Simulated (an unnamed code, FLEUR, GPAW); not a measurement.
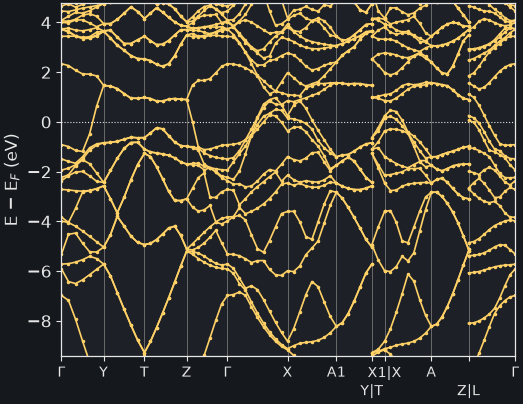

Band structure. Energies are counted from the Fermi level.

Q: Which of these calculations gave it?
A. TiSi$_{2}$, space group Fddd, 6 atoms in the primitive cell (a = 5.93 Å, b = 4.89 Å, c = 4.76 Å, α = 75.79°, β = 53.07°, γ = 51.14°); r2SCAN
B. zincblende HfN, space group F-43m, 2 atoms in the primitive cell (cubic a = 4.910 Å); PBEsol
C. BN, space group R3m (No. 160), 2 atoms in the primitive cell (a = 2.502 Å, c = 10.119 Å (hexagonal axes)); LDA

A: A. A metal: 4 bands cross the Fermi level along this path. Bands cross the Fermi level on Γ–Y, Z–Γ, Γ–X, X–A1, T–X1, X–A and L–Γ, and not on Y–T, T–Z, A1–Y and A–Z. At A the nearest levels lie 1.40 eV below and 1.58 eV above the Fermi level.

Method: r2SCAN, GPAW PAW data sets (gpaw-data 1.2.1), no spin polarisation, no spin-orbit coupling, 5×5×5 k mesh, 600 eV cutoff, Fermi-Dirac smearing of 0.05 eV (GPAW 26.7.0).

The PAW data sets were made with another functional. The k mesh is thin for a metal, so its Fermi level is uncertain. The cell is a database's computed one. Bands are joined in order of energy, so crossings between the computed points show as kinks or gaps. In reduced coordinates of the cell that was run, Y is (0.5, 0, 0.5), T is (1, 0.5, 0.5), Z is (0.5, 0.5, 0), X is (0, 0.413, 0.413), A1 is (0.5, 0.244, 0.744), X1 is (1, 0.587, 0.587), A is (0.5, 0.756, 0.256) and L is (0.5, 0.5, 0.5).

Wall-clock times: PBEsol band structure in the unnamed code (2 atoms), 35 s on one thread of Arm Neoverse V1. Each time covers all that its run computed. The hosts were shared, so the times are rough. One program was a development build of the unnamed code.
